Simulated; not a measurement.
# GaN: 6 runs along one coordinate

System: GaN (I4/mmm, 2 atoms in the cell).
Method: DFT, PBE, all-electron PAW with datasets made for the crystal, scalar-relativistic, no spin polarisation.

The 6 runs differ only in the geometry, by a strain of the cell at fixed fractional positions. Against run 4, the strain is εxx = η and εyy = η. The structure derives from an entry of the Crystallography Open Database.

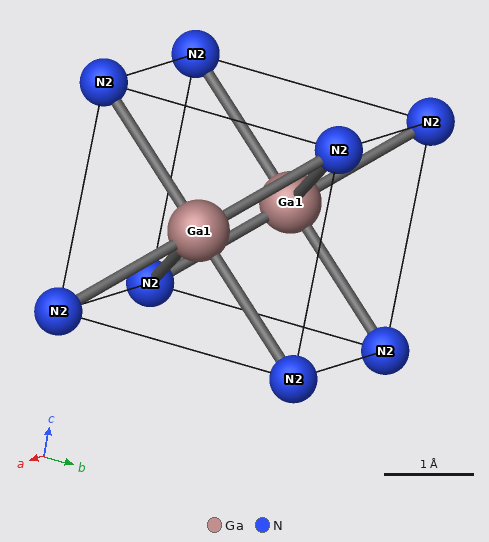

Figure 1. The structure of run 4 (ball-and-stick view of the reduced cell, seen slightly off an axis; atoms are numbered from 1 in the order of the input).

### Input of run 4
```yaml
crystal:
  lattice:
    - [0.0, 2.012425, 1.9925]
    - [2.012425, 0.0, 1.9925]
    - [2.012425, 2.012425, 0.0]
  atoms:
    - { symbol: Ga, position: [0.5, 0.5, 0.5] }
    - { symbol: "N", position: [0.0, 0.0, 0.0] }
kpoints:
  mp_grid: { grid: [13, 13, 13] }
scf:
  occupations: { method: fermi_dirac, width: 0.02 }
hamiltonian:
  xc: pbe
  pseudopotentials: { kind: all_electron, datasets: crystal }
output:
  forces: true
  stress: true
  eigenvalues: true
  efg: { contact_densities: true }
```

Command:
```bash
dft run input.yaml --threads 1 --pin off --max-ram 3072MiB --backend cpu --events-out ev --progress --plain --runs-dir out
```

Run 3 differs from it as follows:
```diff
-    - [0.0, 2.012425, 1.9925]
-    - [2.012425, 0.0, 1.9925]
-    - [2.012425, 2.012425, 0.0]
+    - [0.0, 1.972575, 1.9925]
+    - [1.972575, 0.0, 1.9925]
+    - [1.972575, 1.972575, 0.0]
```

### Results, with one run withheld

```csv
run,strain parameter η (%),"free energy per atom, from the lowest run given (meV)",pressure (GPa),gap on the mesh (eV)
1,−3.9604,418.59,103.16,2.16
2,−2.9703,320.10,90.68,2.08
3,−1.9802,?,?,?
4,0.0000,97.82,59.75,1.69
5,0.9901,44.51,51.29,1.48
6,1.9802,0.00,43.62,1.27
```

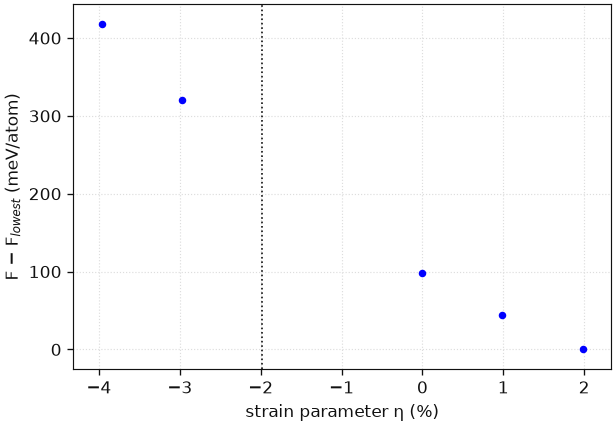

Figure 2. Free energy per atom of the runs given; the dotted line marks run 3.

What should run 3 give?

A cubic polynomial in the coordinate, fitted to the 5 runs given, misses them by at most 0.03 meV per atom. With x = η + 0.7921, it reads F = 147.34 − 66.717 x + 5.3925 x² − 0.18023 x³ (meV per atom). At run 3 it gives 234.52 meV per atom, and the run itself gives 234.59. The fit has no minimum inside this range. The gap on the mesh goes, without turning, from 2.16 eV in run 1 to 1.27 eV in run 6; run 3 has 2.01 eV. These are gaps of this functional on this mesh, which can miss the band edges; they aren't the measured gap.

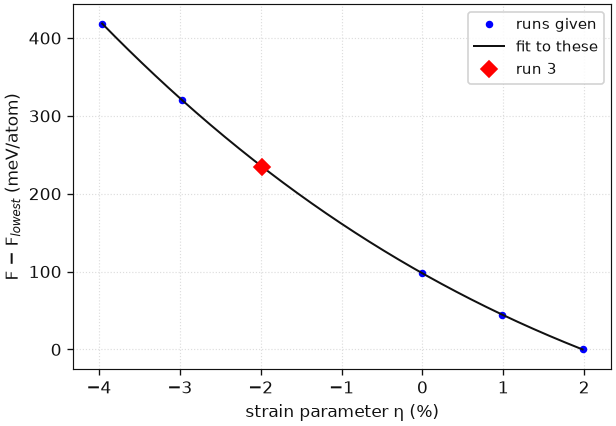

Figure 3. The fit and the withheld run.

### Output, shortened to warnings, some set-up lines, iterations and results (run 3)
```
Basis set: ecut = 480 eV, 339 PW (Γ), exchange–correlation on 48×48×40 points (8 copies of the dense FFT grid, shifted against one another)
Symmetry: 16 space group operations
k-points: 196 of 2197
Initial density: superposition of atomic densities (neutral atoms: chi_scale 0, normalization atom)
[...]
SCF iter   1: F=—  HF=-54391.031613 eV  |F-HF|=—  |Δ(HF+E_count)|=         —  Δρ=2.05e-1  dr2=6.51e0  ethr=3.40e-2  ⟨swp⟩=2.0  Hψ=12299  notcnv=0
SCF iter   2: F=—  HF=-54389.281016 eV  |F-HF|=—  |Δ(HF+E_count)|=    1.75e0  Δρ=7.96e-2  dr2=5.41e-1  ethr=2.97e-3  ⟨swp⟩=2.0  Hψ=11514  notcnv=0
SCF iter   3: F=—  HF=-54389.114930 eV  |F-HF|=—  |Δ(HF+E_count)|=   1.66e-1  Δρ=2.01e-2  dr2=3.22e-2  ethr=2.97e-3  ⟨swp⟩=3.0  Hψ=6285  notcnv=0
SCF iter   4: F=—  HF=-54389.131368 eV  |F-HF|=—  |Δ(HF+E_count)|=   1.64e-2  Δρ=7.63e-3  dr2=4.15e-3  ethr=1.79e-4  ⟨swp⟩=3.0  Hψ=6281  notcnv=0
SCF iter   5: F=—  HF=-54389.125869 eV  |F-HF|=—  |Δ(HF+E_count)|=   5.50e-3  Δρ=1.37e-3  dr2=1.32e-4  ethr=2.31e-5  ⟨swp⟩=3.0  Hψ=7374  notcnv=0  defer=1
SCF iter   6: F=—  HF=-54389.126500 eV  |F-HF|=—  |Δ(HF+E_count)|=   6.31e-4  Δρ=4.79e-4  dr2=1.16e-5  ethr=7.33e-7  ⟨swp⟩=3.0  Hψ=6365  notcnv=0
SCF iter   7: F=—  HF=-54389.126501 eV  |F-HF|=—  |Δ(HF+E_count)|=   9.01e-7  Δρ=6.44e-5  dr2=3.04e-7  ethr=6.44e-8  ⟨swp⟩=3.0  Hψ=4662  notcnv=0
SCF iter   8: F=-54389.126501 eV  HF=-54389.126501 eV  |F-HF|=9.02e-10  |Δ(HF+E_count)|=   9.92e-8  Δρ=6.52e-6  dr2=2.61e-9  ethr=1.69e-9  ⟨swp⟩=3.0  Hψ=5628  notcnv=0
SCF 1 converged in 8 iterations: F = -54389.126501 eV  dr2 = 2.61e-9
  Residual-converged pass: ⟨swp⟩=2.7  Hψ=4610  notcnv=0  max |occ|·‖R‖ = 5.2e-6 eV (tolerance 5.3e-6 eV)  dr2=2.58e-9  dr2_onsite=3.55e-9  max |Δocc| = 0.0e0
SCF converged after 8 iterations
Free energy (F): -54389.126501 eV
Harris-Foulkes:  -54389.126501 eV  (|F-HF|=9.02e-10)
Internal energy: -54389.126501 eV  (E = F + TS)
E sigma→0 (E₀):  -54389.126501 eV
Past the cutoff: the bands carry plane waves up to 1.75 times it, of which those up to 1.5 times it add -0.000145 eV an atom, each by itself; the spheres take 0.000120 eV an atom off the energy for waves past 1.75 times it
By the cutoff:   a pressure is off by up to 0.008 GPa (1.2 times the spheres' own share and the shells' term, over an atom's volume, and 0.004 GPa: a bound that held against runs at twice the plane waves)
Past the cutoffs: a stress includes 0.0036 GPa for waves and charges beyond them, in addition to the slope of what the spheres take
In the spheres:  the bands' charges fall short by 1.3e-7 e at most (sound up to 1e-3), those of shells solved beside the bands by 1.1e-8 e (sound up to 5e-4)
Fermi energy:    20.654806 eV
--- Per-component energies (eV) ---
  E_band       = 156.382403
  E_kinetic    = 270.309301
  E_local      = -3665.262156  (includes V_loc(G=0)·N_el)
  E_nonlocal   = -48.342109
  E_hartree    = 1854.030762
  E_xc         = -113.384576
  E_vxc        = -140.507300  (∫ρ·V_xc dr)
  E_paw        = -56970.190136  (= ΣΔE_a)
  E_vpaw       = -8553.863896  (= ΣTr[D̂ρ^β])
  E_ewald      = -4302.275303
  E_smearing   = -0.000000  (= −TS)
  E_closure    = 8585.987716  (closes the sum)
  Σ components = -54389.126501   (vs F -54389.126501, Δ=0.00e0)
  The terms above E_closure are by the made datasets' own strengths, without shells solved beside the bands.
--- Forces (eV/Å), atoms counted from 1 ---
  atom   1  Ga     0.00000000    -0.00000000    -0.00000000
  atom   2  N     -0.00000000     0.00000000     0.00000000
  max |Σ_I F_I| component: 2.21e-29 eV/Å
--- Stress (GPa, compression-positive) ---
       81.259933       0.000000       0.000000
        0.000000      81.259933       0.000000
        0.000000       0.000000      75.535178
  P = ⅓ Tr σ = 79.3517 GPa (793.517 kbar)
  It holds what live shells' own plane waves past their cutoff add
--- PAW observables at the nuclei: V_zz in 10²¹ V/m², potentials from the cell's mean, atoms counted from 1 ---
  atom   1  Ga V_zz =    +1.088572   η = 0.0000   by run symmetry: allowed
            electrostatic potential = -4142.018418 V   contact ρ = 187458.785510 e/Å³
  atom   2  N  V_zz =    -0.025380   η = 0.0000   by run symmetry: allowed
            electrostatic potential = -526.603627 V   contact ρ = 1413.928573 e/Å³
```

Cost: 6 timed runs behind this (inputs of 2 atoms) took 14 to 17 s of wall time each (median 16 s), on one thread of Arm Neoverse V1 or Arm Neoverse V2. The hosts were shared, so the times are rough. The program was a development build.
